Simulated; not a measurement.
**Energy of BaHCl along an even scaling of the cell**

System: BaHCl (P4/nmm, 6 atoms in the cell).
Method: Kohn-Sham DFT of a periodic cell, PBEsol, all-electron LAPW, scalar-relativistic, no spin polarisation.

The 7 runs differ only in the geometry, by an even scaling of the cell at fixed fractional positions. The structure derives from an entry of the Crystallography Open Database.

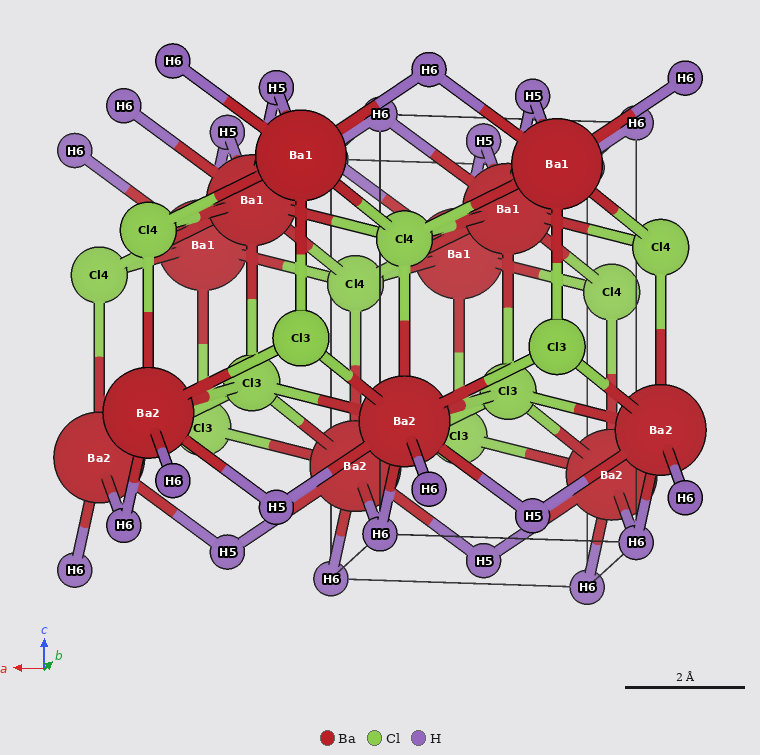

Figure 1. The structure of run 4 (ball-and-stick view of the cell of the calculation, repeated 2 × 2 × 1, seen at an oblique angle; atoms are numbered from 1 in the order of the input). An atom can appear more than once, as a periodic image.

## Input of run 4
```yaml
crystal:
  lattice:
    - [4.408, 0.0, 0.0]
    - [0.0, 4.408, 0.0]
    - [0.0, 0.0, 7.202]
  atoms:
    - { symbol: Ba, position: [0.5, 0.0, 0.785] }
    - { symbol: Ba, position: [0.0, 0.5, 0.215] }
    - { symbol: Cl, position: [0.5, 0.0, 0.35] }
    - { symbol: Cl, position: [0.0, 0.5, 0.65] }
    - { symbol: H, position: [0.5, 0.5, 0.0] }
    - { symbol: H, position: [0.0, 0.0, 0.0] }
kpoints:
  mp_grid: { grid: [6, 6, 4] }
scf:
  occupations: { method: fermi_dirac, width: 0.05 }
hamiltonian:
  xc: pbesol
  pseudopotentials: { kind: all_electron, lapw: { basis_error: 0.001 } }
output:
  forces: true
  stress: true
  eigenvalues: true
```

Command:
```bash
dft run input.yaml --threads 4 --pin off --max-ram 12288MiB --backend cpu --events-out ev --progress --plain --runs-dir out
```

Run 3 differs from it as follows:
```diff
-    - [4.408, 0.0, 0.0]
-    - [0.0, 4.408, 0.0]
-    - [0.0, 0.0, 7.202]
+    - [4.378415216, 0.0, 0.0]
+    - [0.0, 4.378415216, 0.0]
+    - [0.0, 0.0, 7.1536629731]
```

## Results, with one run withheld

| run | volume per atom (Å³) | free energy per atom, from the lowest run given (meV) | pressure (GPa) | gap on the mesh (eV) |
| --- | --- | --- | --- | --- |
| 1 | 21.924 | 0.48 | 0.59 | 2.89 |
| 2 | 22.390 | 0.00 | −0.24 | 2.97 |
| 3 | 22.857 | ? | ? | ? |
| 4 | 23.323 | 5.57 | −1.62 | 3.11 |
| 5 | 23.789 | 11.17 | −2.21 | 3.17 |
| 6 | 24.256 | 18.38 | −2.73 | 3.23 |
| 7 | 24.722 | 27.01 | −3.19 | 3.28 |

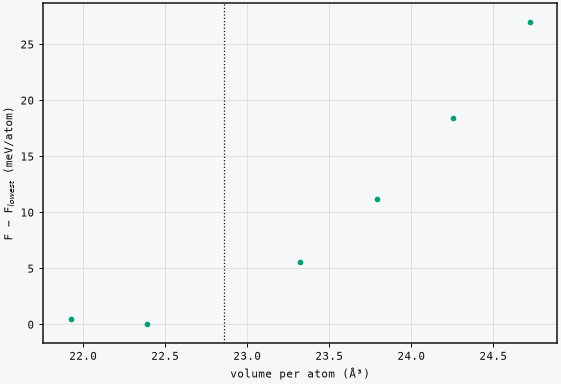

Figure 2. Free energy per atom of the runs given; the dotted line marks run 3.

What should run 3 give?

A cubic polynomial in V^(−2/3) (the Birch–Murnaghan form), fitted to the 6 runs given, misses them by under 0.01 meV per atom. With x = V^(−2/3) − 0.12235 Å⁻², it reads F = 6.0235 − 3008.9 x + 3.6646e+05 x² + 6.8334e+05 x³ (meV per atom). At run 3 it gives 1.78 meV per atom, and the run itself gives 1.78. The slope of the fit gives a pressure −dF/dV of −0.97 GPa there, and the run prints −0.97 GPa. The fit has its minimum at 22.250 Å³ per atom, where V d²F/dV² gives 38.3 GPa. Cell shape and fractional positions are held, so this is the stiffness under even scaling; the relaxed bulk modulus wasn't computed. The gap on the mesh goes, without turning, from 2.89 eV in run 1 to 3.28 eV in run 7; run 3 has 3.04 eV. These are gaps of this functional on this mesh, which can miss the band edges; they aren't the measured gap.

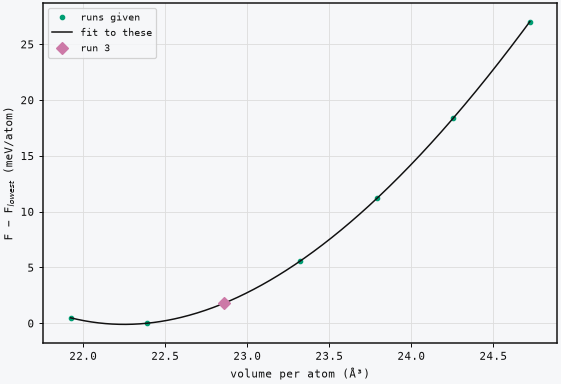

Figure 3. The fit and the withheld run.

## Output, shortened to warnings, some set-up lines, iterations and results (run 3)
```
Basis set: ecut = 149.22133664335743 eV, 579 PW (Γ), exchange–correlation at level 2
Symmetry: 16 space group operations
k-points: 30 of 144
Initial density: superposition of atomic densities (chi_scale 0.1, normalization cell, long waves kept (reshape's long-wave potential 0.37 eV rms))
[...]
SCF iter   1: F=—  HF=-467691.615056 eV  |F-HF|=—  |Δ(HF+E_count)|=         —  Δρ=2.65e-2  dr2=2.14e0  ethr=2.43e-3  ⟨swp⟩=2.1  Hψ=10309  notcnv=0
SCF iter   2: F=—  HF=-467690.585690 eV  |F-HF|=—  |Δ(HF+E_count)|=    1.03e0  Δρ=1.30e-2  dr2=4.96e-1  ethr=2.43e-3  ⟨swp⟩=3.1  Hψ=5661  notcnv=0
SCF iter   3: F=—  HF=-467690.456192 eV  |F-HF|=—  |Δ(HF+E_count)|=   1.29e-1  Δρ=4.37e-3  dr2=5.03e-2  ethr=5.64e-4  ⟨swp⟩=3.0  Hψ=5610  notcnv=0
SCF iter   4: F=—  HF=-467690.477750 eV  |F-HF|=—  |Δ(HF+E_count)|=         —  Δρ=1.50e-3  dr2=6.02e-3  ethr=5.72e-5  ⟨swp⟩=2.0  Hψ=5425  notcnv=0
SCF iter   5: F=—  HF=-467690.478435 eV  |F-HF|=—  |Δ(HF+E_count)|=   6.85e-4  Δρ=4.31e-4  dr2=4.55e-4  ethr=5.18e-7  ⟨swp⟩=2.0  Hψ=8688  notcnv=0
SCF iter   6: F=—  HF=-467690.478850 eV  |F-HF|=—  |Δ(HF+E_count)|=   4.14e-4  Δρ=1.37e-4  dr2=3.95e-5  ethr=5.18e-7  ⟨swp⟩=3.0  Hψ=5281  notcnv=0
SCF iter   7: F=—  HF=-467690.478927 eV  |F-HF|=—  |Δ(HF+E_count)|=   7.71e-5  Δρ=5.02e-5  dr2=8.81e-6  ethr=4.48e-8  ⟨swp⟩=3.0  Hψ=5455  notcnv=0
SCF iter   8: F=—  HF=-467690.478929 eV  |F-HF|=—  |Δ(HF+E_count)|=   2.08e-6  Δρ=1.43e-5  dr2=5.40e-7  ethr=1.00e-8  ⟨swp⟩=3.0  Hψ=5283  notcnv=0
SCF iter   9: F=-467690.478929 eV  HF=-467690.478929 eV  |F-HF|=8.50e-9  |Δ(HF+E_count)|=   3.08e-7  Δρ=5.43e-6  dr2=9.16e-8  ethr=6.14e-10  ⟨swp⟩=3.0  Hψ=5277  notcnv=0
SCF 1 converged in 9 iterations: F = -467690.478929 eV  dr2 = 9.16e-8
SCF converged after 9 iterations
Free energy (F): -467690.478929 eV
Harris-Foulkes:  -467690.478929 eV  (|F-HF|=8.50e-9)
Internal energy: -467690.478929 eV  (E = F + TS)
E sigma→0 (E₀):  -467690.478929 eV
Fermi energy:    8.696349 eV
--- Per-component energies (eV) ---
  E_band       = -7524.333928
  E_kinetic    = 496771.884760
  E_xc         = -12128.884882
  E_electrostatic = -952333.478807  (all electrons and nuclei)
  E_smearing   = -0.000000  (= −TS)
  E_closure    = 0.000000  (closes the sum)
  E_atoms      = -467665.767482  (free atoms, spherical and without spin; not in F)
  Σ components = -467690.478929   (vs F -467690.478929, Δ=0.00e0)
  Basis errors (estimates in eV, not in F): energy 4.0e-4 per atom: plane waves 3.6e-4 (1.9e-4 summed), levels above the bands 3.1e-48, relativity 3.0e-9, radial functions 3.3e-5, core shells 1.5e-10; eigenvalues (radial functions only) 1.8e-5; not estimated: angular momenta, meshes, grids; target …
--- Forces (eV/Å), atoms counted from 1 ---
  atom   1  Ba     0.00000000     0.00000000     0.29155312
  atom   2  Ba     0.00000000     0.00000000    -0.29155312
  atom   3  Cl     0.00000000     0.00000000    -0.12080400
  atom   4  Cl     0.00000000     0.00000000     0.12080400
  atom   5  H      0.00000000     0.00000000     0.00000000
  atom   6  H      0.00000000     0.00000000    -0.00000000
  max |Σ_I F_I| component: 2.43e-17 eV/Å
--- Stress (GPa, compression-positive) ---
       -1.190407       0.000000       0.000000
        0.000000      -1.190407       0.000000
        0.000000       0.000000      -0.530277
  P = ⅓ Tr σ = -0.9704 GPa (-9.704 kbar)
```

Run times: 7 timed runs behind this (PBEsol single point; inputs of 6 atoms) needed 6.7 to 7.5 s of wall time each (median 7 s), on 4 threads of Intel Xeon Platinum 8375C (Ice Lake). The hosts were shared, and the program was a development build.
